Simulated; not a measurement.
# Geometry relaxation of Al8In16HN24 (part 4 of 4)

Continued. System: Al8In16HN24 (defect cell, 49 atoms in the cell). Method: DFT PBE, scalar-relativistic, plane waves, PAW, spin-polarised; cutoff 420 eV, 2×2×2 k-mesh, Gaussian smearing of 0.01 eV, collinear spins. The structure derives from a Materials Project entry. It belongs to a series of runs on one base structure; here: H interstitial, charge +0, atoms relaxed at the host's cell.

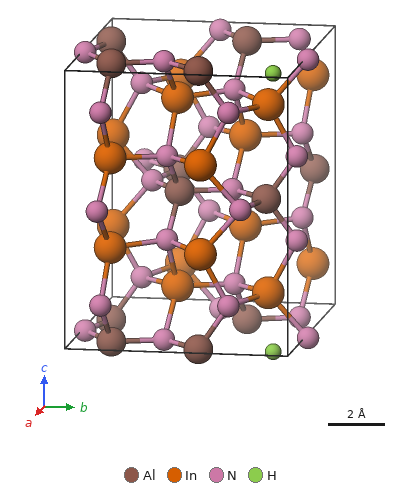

Figure 1. The geometry at step 3 of the log (ball-and-stick view of the cell of the calculation, seen slightly off an axis).

File populations.tsv, continued:
```
35	N	0_2S	-	0.749856	0.748563
35	N	1_2P	-	2.202203	2.183654
36	N	0_2S	-	0.749184	0.749284
36	N	1_2P	-	2.193731	2.192526
37	N	0_2S	-	0.755894	0.750209
37	N	1_2P	-	2.221464	2.146184
38	N	0_2S	-	0.750457	0.749391
38	N	1_2P	-	2.192752	2.186586
39	N	0_2S	-	0.749856	0.748563
39	N	1_2P	-	2.202203	2.183654
40	N	0_2S	-	0.740009	0.737640
40	N	1_2P	-	2.237399	2.196012
41	N	0_2S	-	0.735959	0.736019
41	N	1_2P	-	2.226712	2.223047
42	N	0_2S	-	0.735719	0.735608
42	N	1_2P	-	2.226854	2.224208
43	N	0_2S	-	0.735972	0.735952
43	N	1_2P	-	2.227121	2.222496
44	N	0_2S	-	0.737792	0.735922
44	N	1_2P	-	2.244789	2.205559
45	N	0_2S	-	0.736308	0.735971
45	N	1_2P	-	2.223926	2.220397
46	N	0_2S	-	0.735766	0.735793
46	N	1_2P	-	2.226955	2.223645
47	N	0_2S	-	0.735998	0.736004
47	N	1_2P	-	2.225548	2.224262
48	H	0_1S	-	0.732611	0.269598
```

Trajectory as extended XYZ (Å, eV, eV/Å), 4 frames, from step=1 to step=4:
```
49
Lattice="0.0000 5.9228 -5.5002 0.0000 -5.9228 -5.5002 -10.2907 0.0000 0.0000" Properties=species:S:1:pos:R:3:forces:R:3 step=1 energy=-103112.61330
Al    0.0000   -2.0205   -5.5595    0.0000  -0.0622  -0.0556
Al    0.0000    3.9023   -5.5595    0.0000   0.2509   0.0803
Al   -5.1453   -4.9819   -5.5595    0.0000  -0.0231   0.0058
Al   -5.1453    0.9409   -5.5595    0.0000  -0.0023  -0.0018
Al    0.0000    2.0205   -2.8094    0.0000  -0.0230   0.1020
Al    0.0000    2.0205   -8.3096    0.0000   0.0761   0.0428
Al   -5.1453   -0.9409   -2.8094    0.0000  -0.0044   0.0038
Al   -5.1453   -0.9409   -8.3096    0.0000   0.0007   0.0042
In   -8.6247   -4.8951   -5.5703   -0.0945   0.0239  -0.1181
In   -8.6247    1.0277   -5.5703    0.0037   0.0053   0.0035
In   -3.4793    3.9891   -5.5703    0.0073  -0.0010  -0.0290
In   -3.4793   -1.9337   -5.5703    0.0048   0.0149   0.0080
In   -1.6660   -4.8951   -5.5703    0.0945   0.0239  -0.1181
In   -1.6660    1.0277   -5.5703   -0.0037   0.0053   0.0035
In   -6.8113    3.9891   -5.5703   -0.0073  -0.0010  -0.0290
In   -6.8113   -1.9337   -5.5703   -0.0048   0.0149   0.0080
In   -1.6660   -1.0277   -8.3204   -0.0076  -0.0590   0.0388
In   -1.6660   -1.0277   -2.8202   -0.0019  -0.0114   0.0187
In   -6.8113    1.9337   -2.8202   -0.0137  -0.0091  -0.0077
In   -6.8113    1.9337   -8.3204    0.0561   0.0413   0.0392
In   -8.6247   -1.0277   -8.3204    0.0076  -0.0590   0.0388
In   -8.6247   -1.0277   -2.8202    0.0019  -0.0114   0.0187
In   -3.4793    1.9337   -2.8202    0.0137  -0.0091  -0.0077
In   -3.4793    1.9337   -8.3204   -0.0561   0.0413   0.0392
N    -8.7360    1.0771   -3.3805    0.0114  -0.0033  -0.0185
N    -8.7360    1.0771   -8.8807    0.2332   0.1374   0.2841
N    -3.5907   -1.8843   -3.3805   -0.0200  -0.0008  -0.0287
N    -3.5907   -1.8843   -8.8807    0.0029   0.0092   0.0053
N    -1.5546    1.0771   -3.3805   -0.0114  -0.0033  -0.0185
N    -1.5546    1.0771   -8.8807   -0.2332   0.1374   0.2841
N    -6.7000   -1.8843   -3.3805    0.0200  -0.0008  -0.0287
N    -6.7000   -1.8843   -8.8807   -0.0029   0.0092   0.0053
N    -1.5546   -1.0771   -6.1306   -0.0078   0.0178  -0.0090
N    -1.5546    4.8457   -6.1306   -0.2856  -0.2225  -0.2592
N    -6.7000   -4.0385   -6.1306    0.0011  -0.0093   0.0071
N    -6.7000    1.8843   -6.1306    0.0193  -0.0137   0.0151
N    -8.7360   -1.0771   -6.1306    0.0078   0.0178  -0.0090
N    -8.7360    4.8457   -6.1306    0.2856  -0.2225  -0.2592
N    -3.5907   -4.0385   -6.1306   -0.0011  -0.0093   0.0071
N    -3.5907    1.8843   -6.1306   -0.0193  -0.0137   0.0151
N     0.0000    3.7415   -3.6439    0.0000  -0.2702   0.1367
N     0.0000   -2.1813   -3.6439    0.0000  -0.0167  -0.0007
N    -5.1453    0.7801   -3.6439    0.0000   0.0122   0.0091
N    -5.1453    0.7801   -9.1441    0.0000   0.0035  -0.0077
N     0.0000   -3.7415   -6.3940    0.0000   0.2013  -0.1548
N     0.0000    2.1813   -6.3940    0.0000  -0.0174  -0.0165
N    -5.1453   -0.7801   -0.8938    0.0000   0.0042   0.0091
N    -5.1453   -0.7801   -6.3940    0.0000  -0.0131  -0.0037
H     0.0000    0.0000  -10.0837    0.0000   0.0438  -0.0529
49
Lattice="0.0000 5.9228 -5.5002 0.0000 -5.9228 -5.5002 -10.2907 0.0000 0.0000" Properties=species:S:1:pos:R:3:forces:R:3 step=2 energy=-103112.65863
Al    0.0000   -2.0177   -5.5676    0.0000  -0.0555  -0.0116
Al    0.0000    3.9271   -5.5599    0.0000   0.0160   0.0285
Al   -5.1453   -4.9839   -5.5563    0.0000  -0.0095   0.0110
Al   -5.1453    0.9313   -5.5513    0.0000   0.0102   0.0263
Al    0.0000    2.0077   -2.8119    0.0000   0.0227   0.0499
Al    0.0000    2.0277   -8.2996    0.0000   0.0512   0.0443
Al   -5.1453   -0.9380   -2.8071    0.0000   0.0325  -0.0398
Al   -5.1453   -0.9440   -8.3073    0.0000   0.0137   0.0112
In   -8.6355   -4.9063   -5.5667    0.0485   0.0333  -0.0182
In   -8.6272    1.0329   -5.5724   -0.0310   0.0386  -0.0390
In   -3.4905    3.9810   -5.5684    0.0572   0.0361   0.0247
In   -3.4764   -1.9375   -5.5751   -0.0065  -0.0229   0.0025
In   -1.6552   -4.9063   -5.5667   -0.0485   0.0333  -0.0182
In   -1.6634    1.0329   -5.5724    0.0310   0.0386  -0.0390
In   -6.8001    3.9810   -5.5684   -0.0572   0.0361   0.0247
In   -6.8143   -1.9375   -5.5751    0.0065  -0.0229   0.0025
In   -1.6642   -1.0272   -8.3193   -0.0123   0.0064   0.0178
In   -1.6710   -1.0346   -2.8403    0.0132   0.0087   0.0338
In   -6.8148    1.9322   -2.8156   -0.0055  -0.0185  -0.0007
In   -6.7884    1.9464   -8.3041   -0.0742  -0.0417  -0.0543
In   -8.6264   -1.0272   -8.3193    0.0123   0.0064   0.0178
In   -8.6197   -1.0346   -2.8403   -0.0132   0.0087   0.0338
In   -3.4759    1.9322   -2.8156    0.0055  -0.0185  -0.0007
In   -3.5022    1.9464   -8.3041    0.0742  -0.0417  -0.0543
N    -8.7334    1.0717   -3.3854   -0.0146   0.0048   0.0110
N    -8.7152    1.0967   -8.8499    0.0449  -0.0283   0.0484
N    -3.5978   -1.8825   -3.3890   -0.0247   0.0012   0.0120
N    -3.5895   -1.8858   -8.8778    0.0010   0.0058  -0.0038
N    -1.5573    1.0717   -3.3854    0.0146   0.0048   0.0110
N    -1.5755    1.0967   -8.8499   -0.0449  -0.0283   0.0484
N    -6.6929   -1.8825   -3.3890    0.0247   0.0012   0.0120
N    -6.7012   -1.8858   -8.8778   -0.0010   0.0058  -0.0038
N    -1.5551   -1.0718   -6.1323    0.0037  -0.0160   0.0184
N    -1.5776    4.8256   -6.1589   -0.0454  -0.0311  -0.0235
N    -6.7060   -4.0469   -6.1248   -0.0020   0.0165  -0.0118
N    -6.6960    1.8785   -6.1193    0.0447  -0.0062  -0.0056
N    -8.7355   -1.0718   -6.1323   -0.0037  -0.0160   0.0184
N    -8.7131    4.8256   -6.1589    0.0454  -0.0311  -0.0235
N    -3.5847   -4.0469   -6.1248    0.0020   0.0165  -0.0118
N    -3.5946    1.8785   -6.1193   -0.0447  -0.0062  -0.0056
N     0.0000    3.7280   -3.6423    0.0000   0.0149   0.0287
N     0.0000   -2.1837   -3.6525    0.0000  -0.0092  -0.0126
N    -5.1453    0.7833   -3.6362    0.0000  -0.0127   0.0030
N    -5.1453    0.7769   -9.1413    0.0000   0.0008  -0.0004
N     0.0000   -3.7351   -6.4026    0.0000   0.0927  -0.1002
N     0.0000    2.1996   -6.3856    0.0000  -0.1187  -0.0335
N    -5.1453   -0.7803   -0.8921    0.0000  -0.0199  -0.0073
N    -5.1453   -0.7865   -6.3919    0.0000   0.0112  -0.0111
H     0.0000    0.0429  -10.1219    0.0000  -0.0136  -0.0102
49
Lattice="0.0000 5.9228 -5.5002 0.0000 -5.9228 -5.5002 -10.2907 0.0000 0.0000" Properties=species:S:1:pos:R:3:forces:R:3 step=3 energy=-103112.66248
Al    0.0000   -2.0182   -5.5657    0.0000  -0.0207  -0.0015
Al    0.0000    3.9269   -5.5587    0.0000   0.0280   0.0303
Al   -5.1453   -4.9858   -5.5574    0.0000  -0.0225   0.0079
Al   -5.1453    0.9330   -5.5506    0.0000   0.0144  -0.0020
Al    0.0000    2.0106   -2.8134    0.0000   0.0065   0.0277
Al    0.0000    2.0274   -8.2974    0.0000   0.0338   0.0114
Al   -5.1453   -0.9372   -2.8081    0.0000  -0.0075  -0.0092
Al   -5.1453   -0.9430   -8.3057    0.0000   0.0047   0.0089
In   -8.6332   -4.9028   -5.5689   -0.0006   0.0023   0.0125
In   -8.6265    1.0362   -5.5756    0.0072   0.0019  -0.0068
In   -3.4875    3.9833   -5.5651   -0.0037   0.0028  -0.0025
In   -3.4784   -1.9392   -5.5732   -0.0009   0.0118   0.0066
In   -1.6574   -4.9028   -5.5689    0.0006   0.0023   0.0125
In   -1.6642    1.0362   -5.5756   -0.0072   0.0019  -0.0068
In   -6.8031    3.9833   -5.5651    0.0037   0.0028  -0.0025
In   -6.8122   -1.9392   -5.5732    0.0009   0.0118   0.0066
In   -1.6658   -1.0285   -8.3124    0.0055   0.0032  -0.0019
In   -1.6703   -1.0338   -2.8388   -0.0039   0.0044  -0.0089
In   -6.8160    1.9307   -2.8170    0.0001  -0.0042  -0.0094
In   -6.7927    1.9429   -8.3092   -0.0077   0.0025  -0.0012
In   -8.6249   -1.0285   -8.3124   -0.0055   0.0032  -0.0019
In   -8.6204   -1.0338   -2.8388    0.0039   0.0044  -0.0089
In   -3.4746    1.9307   -2.8170   -0.0001  -0.0042  -0.0094
In   -3.4980    1.9429   -8.3092    0.0077   0.0025  -0.0012
N    -8.7350    1.0724   -3.3871   -0.0018   0.0030   0.0135
N    -8.7155    1.0931   -8.8463    0.0081  -0.0154  -0.0049
N    -3.5983   -1.8835   -3.3875   -0.0045   0.0023  -0.0026
N    -3.5896   -1.8856   -8.8751    0.0028  -0.0008  -0.0061
N    -1.5556    1.0724   -3.3871    0.0018   0.0030   0.0135
N    -1.5751    1.0931   -8.8463   -0.0081  -0.0154  -0.0049
N    -6.6924   -1.8835   -3.3875    0.0045   0.0023  -0.0026
N    -6.7010   -1.8856   -8.8751   -0.0028  -0.0008  -0.0061
N    -1.5563   -1.0722   -6.1262    0.0050  -0.0073   0.0015
N    -1.5789    4.8243   -6.1599   -0.0059  -0.0012  -0.0046
N    -6.7040   -4.0462   -6.1272   -0.0125   0.0018   0.0036
N    -6.6935    1.8809   -6.1225    0.0056  -0.0076   0.0103
N    -8.7343   -1.0722   -6.1262   -0.0050  -0.0073   0.0015
N    -8.7118    4.8243   -6.1599    0.0059  -0.0012  -0.0046
N    -3.5866   -4.0462   -6.1272    0.0125   0.0018   0.0036
N    -3.5971    1.8809   -6.1225   -0.0056  -0.0076   0.0103
N     0.0000    3.7315   -3.6397    0.0000   0.0125  -0.0007
N     0.0000   -2.1847   -3.6510    0.0000  -0.0190  -0.0011
N    -5.1453    0.7838   -3.6361    0.0000  -0.0110   0.0014
N    -5.1453    0.7764   -9.1426    0.0000  -0.0019  -0.0067
N     0.0000   -3.7297   -6.4076    0.0000   0.0314  -0.0281
N     0.0000    2.1969   -6.3848    0.0000  -0.0513  -0.0274
N    -5.1453   -0.7828   -0.8925    0.0000   0.0093   0.0098
N    -5.1453   -0.7850   -6.3907    0.0000  -0.0016  -0.0106
H     0.0000    0.0361  -10.1403    0.0000  -0.0041  -0.0081
49
Lattice="0.0000 5.9228 -5.5002 0.0000 -5.9228 -5.5002 -10.2907 0.0000 0.0000" Properties=species:S:1:pos:R:3:forces:R:3 step=4 energy=-103112.66293
Al    0.0000   -2.0188   -5.5649    0.0000  -0.0076  -0.0020
Al    0.0000    3.9269   -5.5582    0.0000   0.0139   0.0117
Al   -5.1453   -4.9861   -5.5571    0.0000  -0.0062   0.0048
Al   -5.1453    0.9334   -5.5501    0.0000   0.0089  -0.0054
Al    0.0000    2.0126   -2.8126    0.0000  -0.0052   0.0112
Al    0.0000    2.0276   -8.2966    0.0000   0.0113   0.0083
Al   -5.1453   -0.9380   -2.8081    0.0000  -0.0021  -0.0006
Al   -5.1453   -0.9426   -8.3057    0.0000   0.0015   0.0029
In   -8.6338   -4.9021   -5.5683    0.0029   0.0010   0.0076
In   -8.6255    1.0358   -5.5753   -0.0017   0.0017  -0.0010
In   -3.4876    3.9838   -5.5653   -0.0028  -0.0002   0.0009
In   -3.4788   -1.9381   -5.5726   -0.0010  -0.0015  -0.0026
In   -1.6569   -4.9021   -5.5683   -0.0029   0.0010   0.0076
In   -1.6651    1.0358   -5.5753    0.0017   0.0017  -0.0010
In   -6.8030    3.9838   -5.5653    0.0028  -0.0002   0.0009
In   -6.8119   -1.9381   -5.5726    0.0010  -0.0015  -0.0026
In   -1.6658   -1.0286   -8.3114    0.0001   0.0034  -0.0028
In   -1.6704   -1.0332   -2.8398    0.0000   0.0048  -0.0023
In   -6.8158    1.9304   -2.8174    0.0004   0.0028   0.0018
In   -6.7937    1.9427   -8.3091    0.0022   0.0000  -0.0006
In   -8.6249   -1.0286   -8.3114   -0.0001   0.0034  -0.0028
In   -8.6203   -1.0332   -2.8398    0.0000   0.0048  -0.0023
In   -3.4748    1.9304   -2.8174   -0.0004   0.0028   0.0018
In   -3.4970    1.9427   -8.3091   -0.0022   0.0000  -0.0006
N    -8.7355    1.0735   -3.3859    0.0013  -0.0021   0.0011
N    -8.7157    1.0919   -8.8456    0.0014  -0.0035  -0.0093
N    -3.5984   -1.8837   -3.3874   -0.0011   0.0016   0.0018
N    -3.5895   -1.8854   -8.8755    0.0011  -0.0021  -0.0014
N    -1.5552    1.0735   -3.3859   -0.0013  -0.0021   0.0011
N    -1.5750    1.0919   -8.8456   -0.0014  -0.0035  -0.0093
N    -6.6923   -1.8837   -3.3874    0.0011   0.0016   0.0018
N    -6.7011   -1.8854   -8.8755   -0.0011  -0.0021  -0.0014
N    -1.5561   -1.0728   -6.1252   -0.0012   0.0008   0.0017
N    -1.5792    4.8242   -6.1609    0.0001  -0.0038  -0.0022
N    -6.7046   -4.0457   -6.1266   -0.0044  -0.0003   0.0001
N    -6.6931    1.8810   -6.1218   -0.0007  -0.0025   0.0039
N    -8.7346   -1.0728   -6.1252    0.0012   0.0008   0.0017
N    -8.7115    4.8242   -6.1609   -0.0001  -0.0038  -0.0022
N    -3.5861   -4.0457   -6.1266    0.0044  -0.0003   0.0001
N    -3.5976    1.8810   -6.1218    0.0007  -0.0025   0.0039
N     0.0000    3.7333   -3.6392    0.0000   0.0021  -0.0062
N     0.0000   -2.1857   -3.6507    0.0000  -0.0088   0.0013
N    -5.1453    0.7828   -3.6358    0.0000  -0.0043  -0.0008
N    -5.1453    0.7767   -9.1425    0.0000   0.0005  -0.0009
N     0.0000   -3.7275   -6.4087    0.0000   0.0078  -0.0044
N     0.0000    2.1941   -6.3846    0.0000  -0.0120  -0.0093
N    -5.1453   -0.7824   -0.8923    0.0000   0.0051   0.0031
N    -5.1453   -0.7842   -6.3911    0.0000  -0.0034  -0.0037
H     0.0000    0.0308  -10.1519    0.0000  -0.0018  -0.0037
```

Summary:

```json
{"quantity": "outcome", "value": "converged"}
{"quantity": "electrons treated", "value": "353"}
{"quantity": "free energy", "value": "−103112.6629 eV"}
{"quantity": "Fermi energy", "value": "9.432 eV"}
{"quantity": "gap on the k-point mesh", "value": "0.89 eV"}
{"quantity": "net moment of the cell", "value": "1.00 μB"}
{"quantity": "integrated absolute moment", "value": "1.11 μB"}
{"quantity": "final volume", "value": "670.47 Å³"}
{"quantity": "largest force (length of the vector) at the end", "value": "0.018 eV/Å"}
{"quantity": "hardware", "value": "4 threads of Intel Xeon (Sapphire Rapids), 32 GiB of memory available, shared host"}
{"quantity": "wall time", "value": "93 s (CPU time 5.9 min)"}
{"quantity": "peak memory", "value": "3 GiB"}
```
